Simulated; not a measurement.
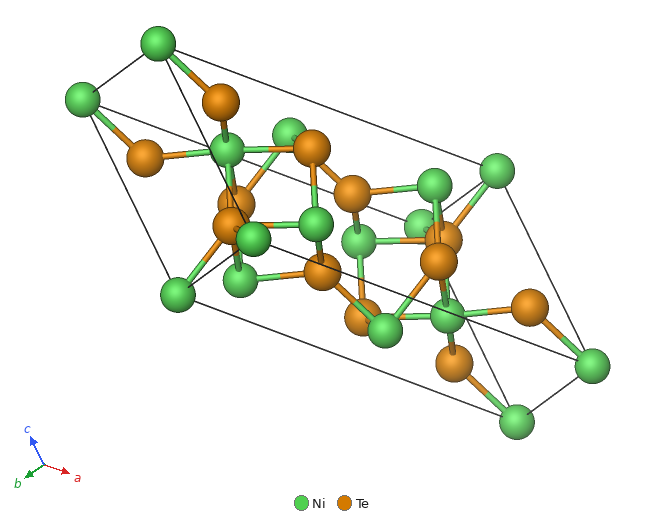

A ball-and-stick rendering, viewed from a general direction. One conventional unit cell is framed, with atoms on its boundary repeated.

### Which compound is drawn?

Ni₃Te₄. The cell holds 6 Ni, 8 Te, counting shared atoms by their share.

### What kind of lattice is this?

Base-centred monoclinic.

### What space-group symmetry does the structure have?

C2/m (No. 12), with Ni on 2a, Ni on 4i, Te on 4i and Te on 4i.

Provenance: a structure listed in the Materials Project. The atoms were relaxed in a fixed cell with DFT PBE, scalar-relativistic, plane waves, PAW.

Run time: the PBE relaxation behind this (7 atoms in its input) took 4.6 min on 2 threads of Arm Neoverse V1. The host was shared with other jobs. The program was a development build.
